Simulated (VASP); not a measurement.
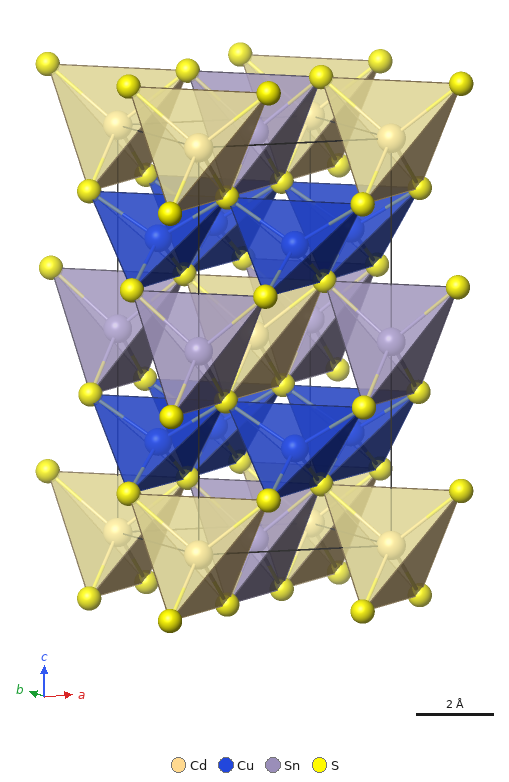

Figure 1. The input geometry (polyhedral view of the cell 2 times as large as that of the calculation, set on its symmetry axes, seen slightly off an axis; polyhedra are completed across the faces of the cell). An atom can appear more than once, as a periodic image.

Run report: CdCu$_{2}$SnS$_{4}$, geometry relaxation (part 1 of 2)

System: CdCu$_{2}$SnS$_{4}$ (I-42m, 8 atoms in the cell).
Method: Kohn-Sham DFT of a periodic cell, LDA, VASP PAW LDA potentials, recommended, no spin polarisation (VASP 6.6.1).

The structure derives from a Materials Project entry.

OSZICAR:
```
N       E                     dE             d eps       ncg     rms          rms(c)
DAV:   1     0.822577030618E+03    0.82258E+03   -0.35363E+04  8904   0.230E+03
DAV:   2     0.104393924127E+03   -0.71818E+03   -0.69911E+03  8791   0.581E+02
DAV:   3    -0.295727969964E+02   -0.13397E+03   -0.13079E+03 11150   0.234E+02
DAV:   4    -0.401080388731E+02   -0.10535E+02   -0.10415E+02 12568   0.655E+01
DAV:   5    -0.404809007687E+02   -0.37286E+00   -0.37194E+00 13264   0.132E+01    0.190E+01
DAV:   6    -0.399241957130E+02    0.55671E+00   -0.46124E+01 12784   0.110E+02    0.137E+01
DAV:   7    -0.375021450245E+02    0.24221E+01   -0.12471E+01 11600   0.936E+01    0.906E+00
DAV:   8    -0.378158727417E+02   -0.31373E+00   -0.48428E+00 13768   0.235E+01    0.443E+00
DAV:   9    -0.376426143681E+02    0.17326E+00   -0.18404E+00 12749   0.255E+01    0.954E-01
DAV:  10    -0.376332985386E+02    0.93158E-02   -0.17087E-01 13088   0.875E+00    0.261E-01
DAV:  11    -0.376343405693E+02   -0.10420E-02   -0.20359E-02 13773   0.189E+00    0.178E-01
DAV:  12    -0.376340789986E+02    0.26157E-03   -0.28963E-03 14248   0.975E-01    0.389E-02
DAV:  13    -0.376340813117E+02   -0.23131E-05   -0.22251E-04 12019   0.955E-02    0.388E-02
DAV:  14    -0.376340789469E+02    0.23648E-05   -0.25365E-05 12472   0.261E-02    0.221E-02
DAV:  15    -0.376340783267E+02    0.62020E-06   -0.38127E-06 14549   0.298E-02    0.971E-03
DAV:  16    -0.376340784066E+02   -0.79889E-07   -0.15360E-06 12240   0.119E-02    0.526E-03
DAV:  17    -0.376340783306E+02    0.75987E-07   -0.11530E-07  5421   0.846E-03
   1 F= -.37634078E+02 E0= -.37634270E+02  d E =-.376341E+02
       N       E                     dE             d eps       ncg     rms          rms(c)
DAV:   1    -0.376342826654E+02   -0.20426E-03   -0.41516E-03 10640   0.919E-01    0.110E-01
DAV:   2    -0.376341891214E+02    0.93544E-04   -0.20608E-03 11408   0.941E-01    0.582E-02
DAV:   3    -0.376341027469E+02    0.86375E-04   -0.59464E-04 11320   0.562E-01    0.272E-02
DAV:   4    -0.376340959795E+02    0.67674E-05   -0.47007E-05 12768   0.524E-02    0.168E-02
DAV:   5    -0.376340937999E+02    0.21796E-05   -0.97037E-06 13528   0.676E-02    0.553E-03
DAV:   6    -0.376340934102E+02    0.38970E-06   -0.27530E-06 13040   0.201E-02    0.276E-03
DAV:   7    -0.376340933967E+02    0.13439E-07   -0.12490E-07  5416   0.279E-03
   2 F= -.37634093E+02 E0= -.37634286E+02  d E =-.150661E-04
```

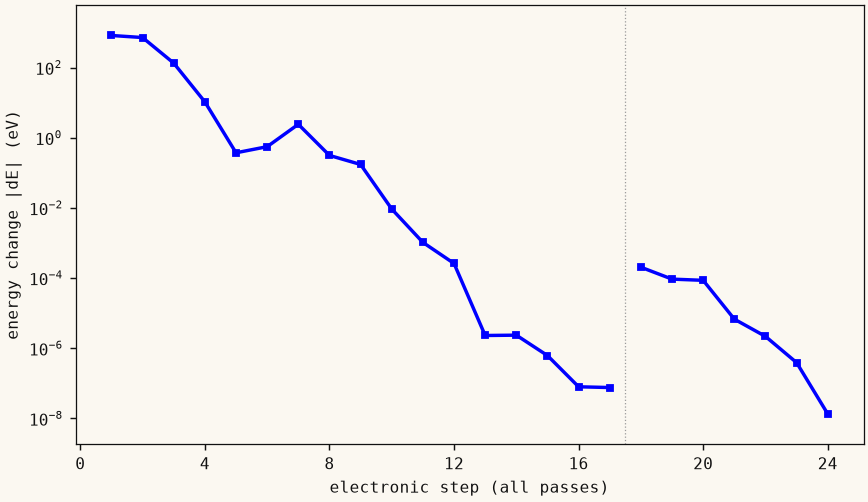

Figure 2. Convergence of the self-consistent field: energy change |dE| against the electronic step. Each stretch between dotted lines is the SCF of one geometry step of a relaxation. The 2 ionic steps take 7 to 17 electronic steps each. The density is held fixed in the first few steps, and dE rises again when its update begins.

Parts of OUTCAR:
```
PREC = Accurate
   ENCUT = 600
   EDIFF = 1E-7
   ISMEAR = 1
   LREAL = F
   LASPH = T
   NELM = 80
   ISIF = 3
   IBRION = 2
   NSW = 90
   EDIFFG = -0.005

 ion  position               nearest neighbor table
   1  0.000  0.000  0.000-   7 2.50   6 2.50   5 2.50   8 2.50
   2  0.750  0.250  0.500-   8 2.26   6 2.26   5 2.26   7 2.26
   3  0.250  0.750  0.500-   8 2.26   5 2.26   6 2.26   7 2.26
   4  0.500  0.500  0.000-   7 2.43   6 2.43   5 2.43   8 2.43
   5  0.398  0.886  0.000-   2 2.26   3 2.26   4 2.43   1 2.50
   6  0.886  0.398  0.000-   3 2.26   2 2.26   4 2.43   1 2.50
   7  0.602  0.602  0.488-   2 2.26   3 2.26   4 2.43   1 2.50
   8  0.114  0.114  0.512-   2 2.26   3 2.26   4 2.43   1 2.50

  LATTYP: Found a body centered tetragonal cell.
 ALAT       =     5.4718193372
 C/A-ratio  =     1.9631924657

  Lattice vectors:

 A1 = (  -2.7359096686,   2.7359096686,   5.3711172483)
 A2 = (   2.7359096686,  -2.7359096686,   5.3711172483)
 A3 = (   2.7359096686,   2.7359096686,  -5.3711172483)

Analysis of symmetry for initial positions (statically):
=====================================================================
 Subroutine PRICEL returns:
 Original cell was already a primitive cell.

 Routine SETGRP: Setting up the symmetry group for a
 body centered tetragonal supercell.

 Subroutine GETGRP returns: Found  8 space group operations
 (whereof  8 operations were pure point group operations)
 out of a pool of 16 trial point group operations.

The static configuration has the point symmetry D_2d.

Analysis of symmetry for dynamics (positions and initial velocities):
=====================================================================
 Subroutine PRICEL returns:
 Original cell was already a primitive cell.

 Routine SETGRP: Setting up the symmetry group for a
 body centered tetragonal supercell.

 Subroutine GETGRP returns: Found  8 space group operations
 (whereof  8 operations were pure point group operations)
 out of a pool of 16 trial point group operations.

The dynamic configuration has the point symmetry D_2d.

 Subroutine INISYM returns: Found  8 space group operations
 (whereof  8 operations are pure point group operations),
 and found     1 'primitive' translations

----------------------------------------------------------------------------------------

                                     Primitive cell

  volume of cell :     160.8156

  direct lattice vectors                    reciprocal lattice vectors
    -2.735909669  2.735909669  5.371117248     0.000000000  0.182754572  0.093090502
     2.735909669 -2.735909669  5.371117248     0.182754572  0.000000000  0.093090502
     2.735909669  2.735909669 -5.371117248     0.182754572  0.182754572  0.000000000

  length of vectors
     6.619615089  6.619615089  6.619615089     0.205097721  0.205097721  0.258453994

  position of ions in fractional coordinates (direct lattice)
     0.000000000  0.000000000  0.000000000
     0.750000000  0.250000000  0.500000000
     0.250000000  0.750000000  0.500000000
     0.500000000  0.500000000  0.000000000
     0.398029757  0.886030192  0.000000000
     0.886030192  0.398029757  0.000000000
     0.601970243  0.601970243  0.488000435
     0.113969808  0.113969808  0.511999565

  ion indices of the primitive-cell ions
   primitive index   ion index
                 1           1
                 2           2
                 3           3
                 4           4
                 5           5
                 6           6
                 7           7
                 8           8

----------------------------------------------------------------------------------------

 KPOINTS: Automatic mesh

Automatic generation of k-mesh.
 Grid dimensions read from file:
 generate k-points for:   10   10   10

 Generating k-lattice:

  Cartesian coordinates                     Fractional coordinates (reciprocal lattice)
     0.000000000  0.018275457  0.009309050     0.100000000 -0.000000000  0.000000000
     0.018275457  0.000000000  0.009309050    -0.000000000  0.100000000  0.000000000
     0.018275457  0.018275457  0.000000000     0.000000000  0.000000000  0.100000000

  Length of vectors
     0.020509772  0.020509772  0.025845399

  Shift w.r.t. Gamma in fractional coordinates (k-lattice)
     0.000000000  0.000000000  0.000000000

 Subroutine IBZKPT returns following result:
 ===========================================

 Found    102 irreducible k-points:

 Following reciprocal coordinates:
            Coordinates               Weight
  0.000000  0.000000  0.000000      1.000000
  0.100000 -0.000000  0.000000      8.000000
  0.200000 -0.000000  0.000000      8.000000
  0.300000 -0.000000  0.000000      8.000000
  0.400000 -0.000000  0.000000      8.000000
  0.500000 -0.000000  0.000000      4.000000
  0.100000  0.100000  0.000000      8.000000
  0.200000  0.100000  0.000000     16.000000
  0.300000  0.100000  0.000000     16.000000
  0.400000  0.100000  0.000000     16.000000
  0.500000  0.100000  0.000000     16.000000
 -0.400000  0.100000 -0.000000     16.000000
 -0.300000  0.100000 -0.000000     16.000000
 -0.200000  0.100000 -0.000000     16.000000
 -0.100000  0.100000  0.000000      4.000000
  0.200000  0.200000  0.000000      8.000000
  0.300000  0.200000  0.000000     16.000000
  0.400000  0.200000  0.000000     16.000000
  0.500000  0.200000  0.000000     16.000000
 -0.400000  0.200000 -0.000000     16.000000
 -0.300000  0.200000 -0.000000     16.000000
 -0.200000  0.200000  0.000000      4.000000
  0.300000  0.300000  0.000000      8.000000
  0.400000  0.300000  0.000000     16.000000
 [... further k-points ...]
   k-points           NKPTS =    102   k-points in BZ     NKDIM =    102   number of bands    NBANDS=     43
   number of dos      NEDOS =    301   number of ions     NIONS =      8
   total plane-waves  NPLWV = 157464
   dimension x,y,z NGX =    54 NGY =   54 NGZ =   54
   dimension x,y,z NGXF=   108 NGYF=  108 NGZF=  108
   ions per type =               1   2   1   4
   NGX,Y,Z   is equivalent  to a cutoff of  13.56, 13.56, 13.56 a.u.
   NGXF,Y,Z  is equivalent  to a cutoff of  27.12, 27.12, 27.12 a.u.
 SYSTEM =  unknown system
   PREC   = accura    normal or accurate (medium, high low for compatibility)
   ISTART =      0    job   : 0-new  1-cont  2-samecut
   ICHARG =      2    charge: 1-file 2-atom 10-const
   ISPIN  =      1    spin polarized calculation?
   LNONCOLLINEAR =      F non collinear calculations
   LSORBIT =      F    spin-orbit coupling
   LASPH  =      T    aspherical Exc in radial PAW
   ENCUT  =  600.0 eV  44.10 Ry    6.64 a.u.  13.22 13.22 13.22*2*pi/ulx,y,z
   NELM   =     80;   NELMIN=  2; NELMDL= -5     # of ELM steps
   EDIFF  = 0.1E-06   stopping-criterion for ELM
   LREAL  =      F    real-space projection
   EDIFFG = -.5E-02   stopping-criterion for IOM
   NSW    =     90    number of steps for IOM
   IBRION =      2    ionic relax: 0-MD 1-quasi-New 2-CG
   NFREE  =      1    steps in history (QN), initial steepest desc. (CG)
   ISIF   =      3    stress and relaxation
   ISYM   =      2    0-nonsym 1-usesym 2-fastsym
   POTIM  = 0.5000    time-step for ionic-motion
   TEBEG  =    0.0;   TEEND  =   0.0 temperature during run
   PSTRESS=    0.0 pullay stress
   NELECT =      72.0000    total number of electrons
   NUPDOWN=      -1.0000    fix difference up-down
   EMIN   =  10.00;   EMAX   =-10.00  energy-range for DOS
   EFERMI =   0.00;   METHOD = LEGACY
   ISMEAR =     1;   SIGMA  =   0.10  broadening in eV -4-tet -1-fermi 0-gaus
   EFERMI_NEDOS =   21; number of points for ismear=-14 and -15
   IALGO  =     38    algorithm
   IMIX   =      4    mixing-type and parameters
     AMIX     =   0.40;   BMIX     =  1.00
     AMIX_MAG =   1.60;   BMIX_MAG =  1.00
  volume/ion in A,a.u.               =      20.10       135.65
  Fermi-wavevector in a.u.,A,eV,Ry     =   1.252400  2.366692 21.340806  1.568505
  Thomas-Fermi vector in A             =   2.386302
   LORBIT       =      0    0 simple, 1 ext, 2 COOP (PROOUT), +10 PAW based schemes
   GGA     = CA    functional components
   LHFCALC =     F    Hartree Fock is set to
   AEXX    =    0.0000 exact exchange contribution
   IVDW    =     0    specifies the selected vdW correction
   LEPSILON=     F    determine dielectric tensor
   LRPA    =     F    only Hartree local field effects (RPA)
 conjugate gradient relaxation of ions
 non-spin polarized calculation
 Methfessel and Paxton  Order N= 1 SIGMA  =   0.10
  energy-cutoff  :      600.00
  volume of cell :      160.82
 maximum number of plane-waves:      5397
 NGX is ok and might be reduce to    54
   NGX = 27   NGY = 27   NGZ = 27

--------------------------------------- Ionic step        1  -------------------------------------------

 number of electron      71.9999994 magnetization

 Free energy of the ion-electron system (eV)
  ---------------------------------------------------
  ext. energy  EPLUGINS =         0.00000000
  ---------------------------------------------------
  free energy    TOTEN  =       -37.63407833 eV

  energy without entropy =      -37.63465333  energy(sigma->0) =      -37.63427000

------------------------ aborting loop because EDIFF is reached ----------------------------------------

  FORCE on cell =-STRESS in cart. coord.  units (eV):
  Direction    XX          YY          ZZ          XY          YZ          ZX
  --------------------------------------------------------------------------------------
  -------------------------------------------------------------------------------------
  Total        0.0324138      0.0324138      0.0113378      0.0000000      0.0000000      0.0000000
  in kB        0.3229332      0.3229332      0.1129565      0.0000000      0.0000000      0.0000000
  external PRESSURE =       0.2529410 kB  Pullay stress =       0.0000000 kB

 VOLUME and BASIS-vectors are now :
 -----------------------------------------------------------------------------
  energy-cutoff  :      600.00
  volume of cell :      160.82
      direct lattice vectors                 reciprocal lattice vectors
    -2.735909669  2.735909669  5.371117248     0.000000000  0.182754572  0.093090502
     2.735909669 -2.735909669  5.371117248     0.182754572  0.000000000  0.093090502
     2.735909669  2.735909669 -5.371117248     0.182754572  0.182754572  0.000000000

 POSITION                                       TOTAL-FORCE (eV/Angst)
 -----------------------------------------------------------------------------------
      0.00000      0.00000      0.00000         0.000000     -0.000000     -0.000000
     -0.00000      2.73591      2.68556         0.000000     -0.000000     -0.000000
      2.73591     -0.00000      2.68556         0.000000     -0.000000     -0.000000
      0.00000      0.00000      5.37112         0.000000     -0.000000     -0.000000
      1.33513     -1.33513      6.89684         0.002701     -0.002701     -0.004051
     -1.33513      1.33513      6.89684        -0.002701      0.002701     -0.004051
      1.33513      1.33513      3.84540         0.002701      0.002701      0.004051
      1.40078      1.40078     -1.52572        -0.002701     -0.002701      0.004051
 -----------------------------------------------------------------------------------
    total drift:                                0.000000      0.000000     -0.000001

  FREE ENERGIE OF THE ION-ELECTRON SYSTEM (eV)
  ---------------------------------------------------
  free  energy   TOTEN  =       -37.6340783306 eV

  energy  without entropy=      -37.6346533305  energy(sigma->0) =      -37.63427000

--------------------------------------- Ionic step        2  -------------------------------------------

 number of electron      71.9999993 magnetization

 Free energy of the ion-electron system (eV)
  ---------------------------------------------------
  ext. energy  EPLUGINS =         0.00000000
  ---------------------------------------------------
  free energy    TOTEN  =       -37.63409340 eV
```

The LDA cell relaxation behind this (8 atoms in its input) took 9.1 min of wall time on 4 MPI ranks of Intel Xeon Platinum 8559C (Emerald Rapids). Launch command: `mpirun -np 4 vasp_std > vasp.out`. The host was shared with other jobs, which can slow a run.
